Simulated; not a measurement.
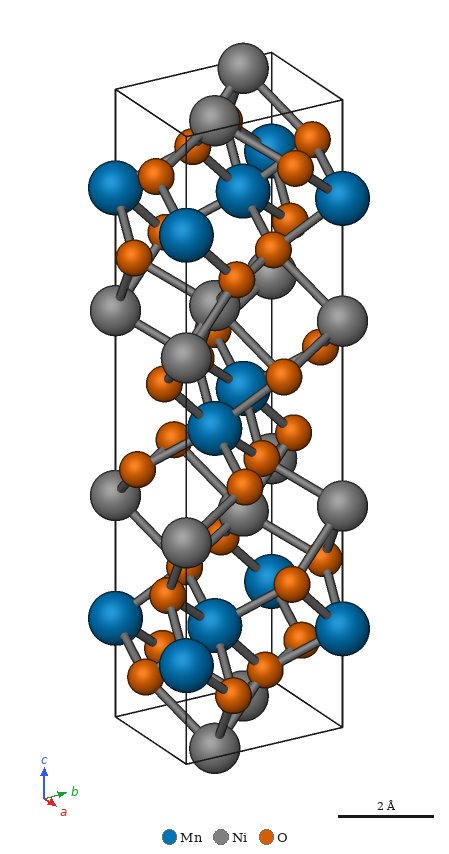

A ball-and-stick picture of a crystal structure, seen slightly off an axis. The conventional unit cell is outlined; an atom on or near a face, edge or corner is repeated at each equivalent position. Cell: a = 4.91 Å, b = 4.91 Å, c = 13.58 Å, α = 90.00°, β = 90.00°, γ = 120.00°.

The structure was taken from a structure listed in the Materials Project. Earlier steps of the study, as a rule a relaxation of our own, may have changed the cell and positions, so they can lie some per cent off the listed ones. The program was used for an electronic-structure calculation on it.

What can be read from this drawing?

The structure is one of MnNiO3. The structure has R-3 (No. 148) symmetry and a rhombohedral (trigonal R) lattice. With Z = 6, the cell contains 6 Mn, 6 Ni, 18 O. The coordination shell of Mn holds six O in a distorted octahedral arrangement at about 1.9 Å. The neighbours of Ni are six O in a distorted octahedral arrangement at about 2.0 to 2.1 Å. Each O atom is coordinated by two Mn and two Ni (about 1.9 Å to Mn, 2.0 to 2.1 Å to Ni). Not all metal-metal contacts are counted. The bonds build a three-dimensional framework.

Run with an electronic-structure code, DFT PBEsol, scalar-relativistic, plane waves, PAW and these settings: wavefunction cutoff 420 eV, k-points about 0.26 Å⁻¹ apart, Gaussian smearing of 0.01 eV, collinear spins.

Which atoms carry magnetic moments in this run, and how do they order?

The state reached is ferrimagnetic. Sizes: Mn 2.2 μB and Ni 1.3 μB; net moment 2.0 μB in the run's cell of 10 atoms.

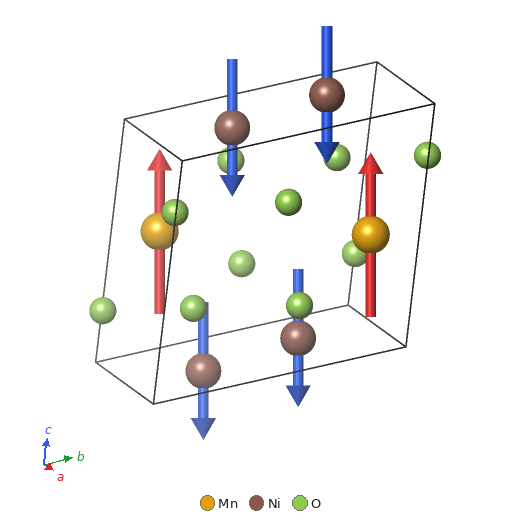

Site moments above 0.25 μB as arrows, small induced ones on non-metal atoms left out (red along the largest or up, blue against, purple across). The run's cell of 10 atoms is drawn in a reduced setting, so axes and origin can differ from the first picture.

Does it come out as a metal, or with a gap?

A semiconductor at this level, with a gap of 0.75 eV on the k-mesh.

Is the structure in equilibrium?

No. The largest force is 0.53 eV/Å, on Mn. The pressure is -9.0 GPa, so the cell would contract.

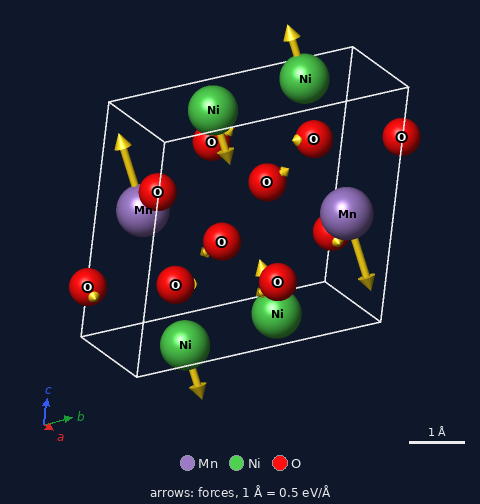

The forces as arrows. The run's cell of 10 atoms is drawn in a reduced setting, so axes and origin can differ from the first picture.

Cost: the PBEsol single point behind this (10 atoms in its input) took 14 s of wall time on 2 threads of AMD EPYC 9R45 (Zen 5), with a peak memory of 0.75 GiB. Command: `dft run input.yaml --threads 2 --pin off --max-ram 5120MiB --backend cpu --events-out ev --progress --plain --runs-dir out`. The host was shared, so the time is rough. The program was a development build.
